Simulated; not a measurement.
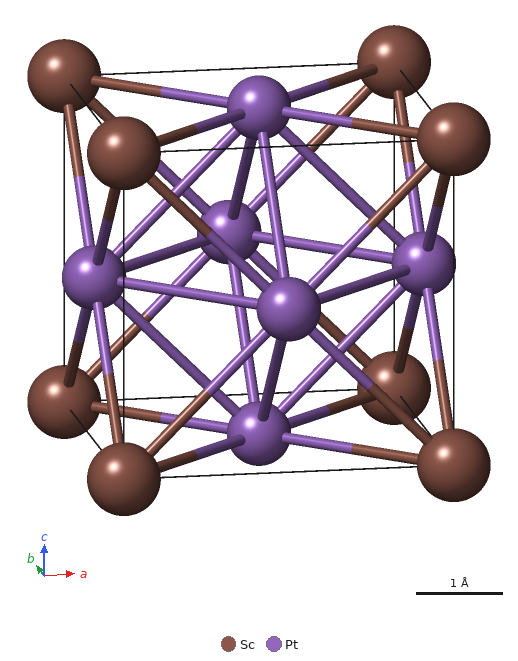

Lattice vibrations of crystalline ScPt3, space group Pm-3m (No. 221), at the zone centre. Style: ball-and-stick. Shown: the cell of the calculation, slightly off an axis.

The calculation used DFT LDA, scalar-relativistic, plane waves, PAW.

Input
```yaml
crystal:
  lattice:
    - [3.9240795475, 0.0, 0.0]
    - [0.0, 3.9240795475, 0.0]
    - [0.0, 0.0, 3.9240795475]
  atoms:
    - { symbol: Sc, position: [0.0, 0.0, 0.0] }
    - { symbol: Pt, position: [0.0, 0.5, 0.5] }
    - { symbol: Pt, position: [0.5, 0.0, 0.5] }
    - { symbol: Pt, position: [0.5, 0.5, 0.0] }
basis:
  ecutwfc: 420
kpoints:
  mp_grid: { grid: [10, 10, 10] }
hamiltonian:
  xc: lda
scf:
  occupations: { method: fermi_dirac, width: 0.15 }
output:
  eigenvalues: true
phonons:
  method: dfpt
  eigenvectors: true
```

Command:
```bash
dft run input.yaml --threads 1 --pin off --max-ram 3072MiB --backend cpu --events-out ev --progress --plain --runs-dir out
```

The frequencies depend somewhat on the k-mesh and the smearing.

> Give the spectrum at this point.

The calculation's cell holds 4 atoms, so there are 9 optical modes, in 3 levels. The optical modes span T₂u + 2T₁u. No level is unstable.

| level | symmetry | frequency (cm⁻¹) | activity |
| --- | --- | --- | --- |
| 1 | T₂u | 128 | silent |
| 2 | T₁u | 166 | infrared-active |
| 3 | T₁u | 238 | infrared-active |

In this calculation the crystal has no gap, so free carriers would screen its infrared response.

The displacement patterns (one member of each degenerate set):

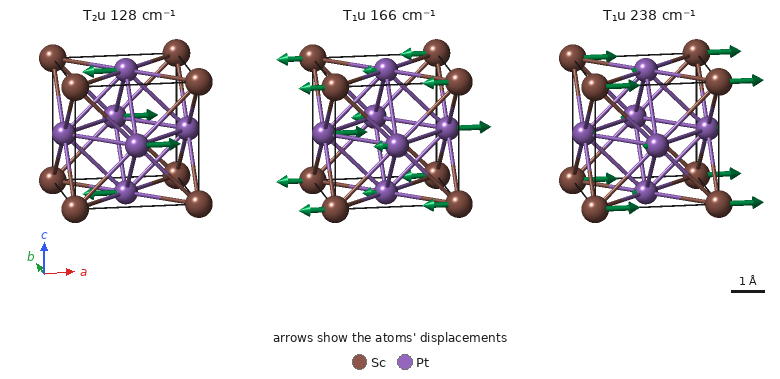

Time and hardware: a run of the LDA phonon calculation behind this needed 4 min on one thread of Arm Neoverse V1, with a peak memory of 1.6 GiB. The host was shared, and the program was a development build.
